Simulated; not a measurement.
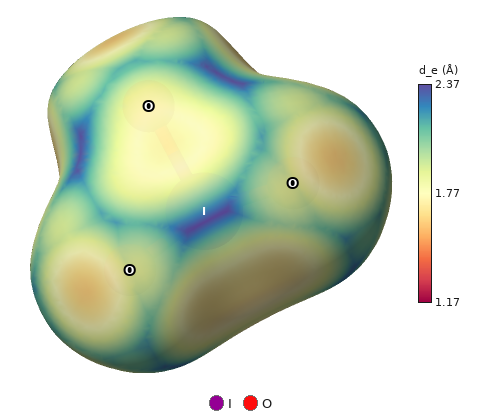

Hirshfeld surface computed for one IO3 unit (covalently bonded non-metal atoms) in KIO3 in space group R3m, coloured by d_e.

The surface is where the fragment's share of the procrystal density (the sum of the densities of spherically averaged neutral Hartree-Fock atoms) equals one half. d_i and d_e are the distances from the surface to the nearest nucleus inside and outside. From Rb on the atoms have core potentials, so only their outer electrons count.

The cell is taken from a calculation's input that goes back to an entry of the Crystallography Open Database (an earlier step may have relaxed or displaced it).

```xyz
15
Lattice="6.3396 0.0000 0.0000 -3.1698 5.4903 0.0000 0.0000 0.0000 7.9242" Properties=species:S:1:pos:R:3 pbc="T T T"
K     0.0000    3.6602    5.3565
I     0.0000    3.6602    1.3207
O     1.3852    2.8604    0.5167
O     0.0000    5.2597    0.5167
O    -1.3852    2.8604    0.5167
K     0.0000    0.0000    0.0737
I     0.0000    0.0000    3.9621
O    -1.7846    4.6905    3.1581
O     0.0000    1.5995    3.1581
O     1.7846    4.6905    3.1581
K     3.1698    1.8301    2.7151
I     3.1698    1.8301    6.6035
O     4.5550    1.0303    5.7995
O     3.1698    3.4296    5.7995
O     1.7846    1.0303    5.7995
```

**What is the shortest distance from the fragment to an atom outside it?**

I–O, 2.76 Å.

**How is the surface shared among contacts (nearest atom inside ··· nearest atom outside)?**

O···K 47 %, O···O 22 %, I···O 17 %, O···I 14 %. The surface faces 13 neighbours with more than 2 % of its area each: 7 K + 3 O + 3 I.

**Give the size and shape of the surface.**

It encloses about 57 Å³, has an area of about 77 Å² and a globularity of 0.93 (1 for a sphere).

Cost: the LDA single point behind this (5 atoms in its input) needed 6.1 s of wall time on one thread (processor not recorded). The command was `dft run input.yaml --threads 1 --pin off --max-ram 1228MiB --backend cpu --events-out ev --progress --plain --runs-dir out`. The program was a development build.
